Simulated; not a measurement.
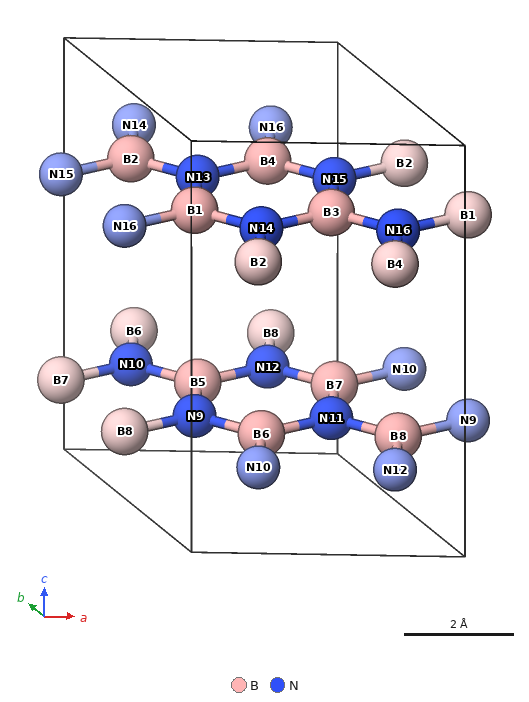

The input geometry of run 1 (ball-and-stick view of the cell of the calculation, seen at an oblique angle; neighbours outside the cell are drawn fainter; atoms are numbered from 1 in the order of the input). Near neighbours in the crystal (not all of them lie inside the picture): B has 3 N at 1.45 Å; N has 3 B at 1.45 Å.

## What a change does: single-point calculation on BN

System: BN (P6₃/mmc, 16 atoms in the cell).
Method of run 1: DFT PBE, scalar-relativistic, plane waves, PAW, no spin polarisation.

The structure derives from a Materials Project entry. Text and figures count atoms from 1; the logs count them from 0 in places.

**Input, run 1**
```yaml
crystal:
  lattice:
    - [2.5121811436, 4.3512253786, 0.0]
    - [2.5121811436, -4.3512253786, 0.0]
    - [0.0, 0.0, -8.3431635353]
  atoms:
    - { symbol: B, position: [0.1666666667, 0.3333333333, 0.75] }
    - { symbol: B, position: [0.1666666667, 0.8333333333, 0.75] }
    - { symbol: B, position: [0.6666666667, 0.3333333333, 0.75] }
    - { symbol: B, position: [0.6666666667, 0.8333333333, 0.75] }
    - { symbol: B, position: [0.3333333333, 0.6666666667, 0.25] }
    - { symbol: B, position: [0.3333333333, 0.1666666667, 0.25] }
    - { symbol: B, position: [0.8333333333, 0.6666666667, 0.25] }
    - { symbol: B, position: [0.8333333333, 0.1666666667, 0.25] }
    - { symbol: "N", position: [0.1666666667, 0.3333333333, 0.25] }
    - { symbol: "N", position: [0.1666666667, 0.8333333333, 0.25] }
    - { symbol: "N", position: [0.6666666667, 0.3333333333, 0.25] }
    - { symbol: "N", position: [0.6666666667, 0.8333333333, 0.25] }
    - { symbol: "N", position: [0.3333333333, 0.6666666667, 0.75] }
    - { symbol: "N", position: [0.3333333333, 0.1666666667, 0.75] }
    - { symbol: "N", position: [0.8333333333, 0.6666666667, 0.75] }
    - { symbol: "N", position: [0.8333333333, 0.1666666667, 0.75] }
basis:
  ecutwfc: 420
  xc_grid: 2
kpoints:
  mp_grid: { grid: [5, 5, 3], shift: [0.0, 0.0, 0.0] }
hamiltonian:
  xc: pbe
scf:
  occupations: { method: gaussian, width: 0.01 }
output:
  forces: true
  stress: true
  eigenvalues: true
```

Command:
```bash
dft run input.yaml --threads 4 --pin off --max-ram 10240MiB --backend cpu --events-out ev --progress --plain --runs-dir out
```

Hardware: 4 threads of Intel Xeon @ 2.70GHz, 189 GiB of memory available, shared host.

**Output, shortened to warnings, some set-up lines, iterations and results (run 1)**
```
Basis set: ecut = 420 eV, 3573 PW (Γ), exchange–correlation on 72×72×120 points (8 copies of the dense FFT grid, shifted against one another)
Symmetry: 96 space group operations
k-points: 10 of 75
Initial density: superposition of atomic densities (neutral atoms: chi_scale 0, normalization atom), corrected by the library's trained network
[...]
SCF iter   1: F=—  HF=-4339.436453 eV  |F-HF|=—  |Δ(HF+E_count)|=         —  Δρ=3.86e-3  dr2=9.25e-3  ethr=1.77e-3  ⟨swp⟩=7.5  Hψ=2312  notcnv=0  defer=13
SCF iter   2: F=—  HF=-4339.441721 eV  |F-HF|=—  |Δ(HF+E_count)|=   5.27e-3  Δρ=1.72e-3  dr2=1.41e-3  ethr=1.45e-5  ⟨swp⟩=3.0  Hψ=987  notcnv=0  defer=80
SCF iter   3: F=—  HF=-4339.443628 eV  |F-HF|=—  |Δ(HF+E_count)|=   1.91e-3  Δρ=5.67e-4  dr2=1.66e-4  ethr=2.20e-6  ⟨swp⟩=2.2  Hψ=676  notcnv=0  defer=10
SCF iter   4: F=—  HF=-4339.443945 eV  |F-HF|=—  |Δ(HF+E_count)|=   3.17e-4  Δρ=4.60e-5  dr2=3.38e-6  ethr=2.59e-7  ⟨swp⟩=2.0  Hψ=800  notcnv=0  defer=10
SCF iter   5: F=—  HF=-4339.443957 eV  |F-HF|=—  |Δ(HF+E_count)|=   1.20e-5  Δρ=1.21e-5  dr2=3.31e-7  ethr=5.27e-9  ⟨swp⟩=2.0  Hψ=783  notcnv=0  defer=10
SCF iter   6: F=-4339.443957 eV  HF=-4339.443957 eV  |F-HF|=3.40e-10  |Δ(HF+E_count)|=   1.78e-7  Δρ=4.64e-6  dr2=4.86e-8  ethr=1.56e-10  ⟨swp⟩=8.8  Hψ=1727  notcnv=0
SCF 1 converged in 6 iterations: F = -4339.443957 eV  dr2 = 4.86e-8
SCF converged after 6 iterations
Free energy (F): -4339.443957 eV
Harris-Foulkes:  -4339.443957 eV  (|F-HF|=3.40e-10)
Internal energy: -4339.443957 eV  (E = F + TS)
E sigma→0 (E₀):  -4339.443957 eV
Fermi energy:    4.697359 eV
--- Per-component energies (eV) ---
  E_band       = -291.408417
  E_kinetic    = 1462.060359
  E_local      = -3828.262923  (includes V_loc(G=0)·N_el)
  E_nonlocal   = 461.644192
  E_hartree    = 1354.125525
  E_xc         = -736.034865
  E_vxc        = -912.904643  (∫ρ·V_xc dr)
  E_paw        = -1654.047884  (= ΣΔE_a)
  E_vpaw       = -182.185193  (= ΣTr[D̂ρ^β])
  E_aug_tail   = 0.000776  (compensation charges beyond the density's cutoff)
  E_ewald      = -1398.929138
  E_smearing   = -0.000000  (= −TS)
  E_closure    = -0.000000  (closes the sum)
  Σ components = -4339.443957   (vs F -4339.443957, Δ=0.00e0)
--- Forces (eV/Å), atoms counted from 1 ---
  atom   1  B     -0.00000000     0.00000000     0.00000000
  atom   2  B     -0.00000000     0.00000000    -0.00000000
  atom   3  B      0.00000000     0.00000000     0.00000000
  atom   4  B      0.00000000     0.00000000     0.00000000
  atom   5  B      0.00000000    -0.00000000    -0.00000000
  atom   6  B     -0.00000000    -0.00000000    -0.00000000
  atom   7  B     -0.00000000    -0.00000000     0.00000000
  atom   8  B      0.00000000    -0.00000000     0.00000000
  atom   9  N     -0.00000000     0.00000000    -0.00000000
  atom  10  N     -0.00000000     0.00000000    -0.00000000
  atom  11  N     -0.00000000     0.00000000     0.00000000
  atom  12  N     -0.00000000     0.00000000     0.00000000
  atom  13  N      0.00000000    -0.00000000    -0.00000000
  atom  14  N      0.00000000    -0.00000000    -0.00000000
  atom  15  N      0.00000000    -0.00000000     0.00000000
  atom  16  N      0.00000000    -0.00000000     0.00000000
  max |Σ_I F_I| component: 7.11e-17 eV/Å
--- Stress (GPa, compression-positive) ---
       -0.009038       0.000000      -0.000000
        0.000000      -0.009038       0.000000
       -0.000000       0.000000       0.038896
  P = ⅓ Tr σ = 0.0069 GPa (0.069 kbar)
```

For run 2 the input was changed thus:
```diff
-  xc_grid: 2
+  xc_grid: 3
+  dispersion: d4
```

What does this change do to the results?

The total energies belong to different models, so their difference says nothing on which is more stable or more accurate. The pressure goes from 0.01 to −1.50 GPa. The number of SCF iterations is the same.

**Output, shortened to warnings, some set-up lines, iterations and results (run 2)**
```
Basis set: ecut = 420 eV, 3573 PW (Γ), exchange–correlation on 108×108×180 points (27 copies of the dense FFT grid, shifted against one another)
Symmetry: 96 space group operations
k-points: 10 of 75
Initial density: superposition of atomic densities (neutral atoms: chi_scale 0, normalization atom), corrected by the library's trained network
[...]
SCF iter   1: F=—  HF=-4341.408224 eV  |F-HF|=—  |Δ(HF+E_count)|=         —  Δρ=3.86e-3  dr2=9.26e-3  ethr=1.77e-3  ⟨swp⟩=7.5  Hψ=2312  notcnv=0  defer=13
SCF iter   2: F=—  HF=-4341.413497 eV  |F-HF|=—  |Δ(HF+E_count)|=   5.27e-3  Δρ=1.72e-3  dr2=1.41e-3  ethr=1.45e-5  ⟨swp⟩=3.0  Hψ=987  notcnv=0  defer=80
SCF iter   3: F=—  HF=-4341.415400 eV  |F-HF|=—  |Δ(HF+E_count)|=   1.90e-3  Δρ=5.68e-4  dr2=1.66e-4  ethr=2.20e-6  ⟨swp⟩=2.2  Hψ=676  notcnv=0  defer=10
SCF iter   4: F=—  HF=-4341.415719 eV  |F-HF|=—  |Δ(HF+E_count)|=   3.18e-4  Δρ=4.59e-5  dr2=3.34e-6  ethr=2.59e-7  ⟨swp⟩=2.0  Hψ=800  notcnv=0  defer=10
SCF iter   5: F=—  HF=-4341.415732 eV  |F-HF|=—  |Δ(HF+E_count)|=   1.35e-5  Δρ=1.25e-5  dr2=4.10e-7  ethr=5.21e-9  ⟨swp⟩=2.1  Hψ=785  notcnv=0  defer=10
SCF iter   6: F=-4341.415733 eV  HF=-4341.415733 eV  |F-HF|=1.45e-8  |Δ(HF+E_count)|=   4.92e-7  Δρ=5.30e-6  dr2=6.65e-8  ethr=1.56e-10  ⟨swp⟩=8.9  Hψ=1756  notcnv=0
SCF 1 converged in 6 iterations: F = -4341.415733 eV  dr2 = 6.65e-8
SCF converged after 6 iterations
Free energy (F): -4341.415733 eV
Harris-Foulkes:  -4341.415733 eV  (|F-HF|=1.45e-8)
Internal energy: -4341.415733 eV  (E = F + TS)
E sigma→0 (E₀):  -4341.415733 eV
Fermi energy:    4.697321 eV
--- Per-component energies (eV) ---
  E_band       = -291.410114
  E_kinetic    = 1462.060727
  E_local      = -3828.264043  (includes V_loc(G=0)·N_el)
  E_nonlocal   = 461.644473
  E_hartree    = 1354.126147
  E_xc         = -736.034973
  E_vxc        = -912.904640  (∫ρ·V_xc dr)
  E_paw        = -1654.047970  (= ΣΔE_a)
  E_vpaw       = -182.185279  (= ΣTr[D̂ρ^β])
  E_aug_tail   = 0.000776  (compensation charges beyond the density's cutoff)
  E_ewald      = -1398.929138
  E_disp       = -1.971733  (pairwise vdW)
  E_smearing   = -0.000000  (= −TS)
  E_closure    = -0.000000  (closes the sum)
  Σ components = -4341.415733   (vs F -4341.415733, Δ=0.00e0)
--- Forces (eV/Å), atoms counted from 1 ---
  atom   1  B     -0.00000000     0.00000000     0.00000000
  atom   2  B     -0.00000000    -0.00000000     0.00000000
  atom   3  B     -0.00000000    -0.00000000    -0.00000000
  atom   4  B     -0.00000000     0.00000000    -0.00000000
  atom   5  B      0.00000000    -0.00000000     0.00000000
  atom   6  B      0.00000000     0.00000000     0.00000000
  atom   7  B      0.00000000     0.00000000    -0.00000000
  atom   8  B      0.00000000    -0.00000000    -0.00000000
  atom   9  N     -0.00000000     0.00000000     0.00000000
  atom  10  N     -0.00000000     0.00000000     0.00000000
  atom  11  N      0.00000000     0.00000000     0.00000000
  atom  12  N      0.00000000     0.00000000    -0.00000000
  atom  13  N      0.00000000    -0.00000000     0.00000000
  atom  14  N      0.00000000     0.00000000     0.00000000
  atom  15  N      0.00000000    -0.00000000     0.00000000
  atom  16  N      0.00000000    -0.00000000    -0.00000000
  max |Σ_I F_I| component: 3.35e-17 eV/Å
--- Stress (GPa, compression-positive) ---
       -1.411367       0.000000       0.000000
       -0.000000      -1.411367      -0.000000
        0.000000      -0.000000      -1.685687
  P = ⅓ Tr σ = -1.5028 GPa (-15.028 kbar)
```

**The two runs side by side**

```csv
quantity,run 1,run 2
outcome,converged,converged
free energy per atom (eV),−271.2152,−271.3385
gap on the mesh (eV),4.52,4.52
pressure (GPa),0.01,−1.50
largest force (eV/Å),0.000,0.000
SCF iterations,6,6
irreducible k-points,10,10
plane waves at Γ,3573,3573
wall time (shared host),1.8 s,2 s
```
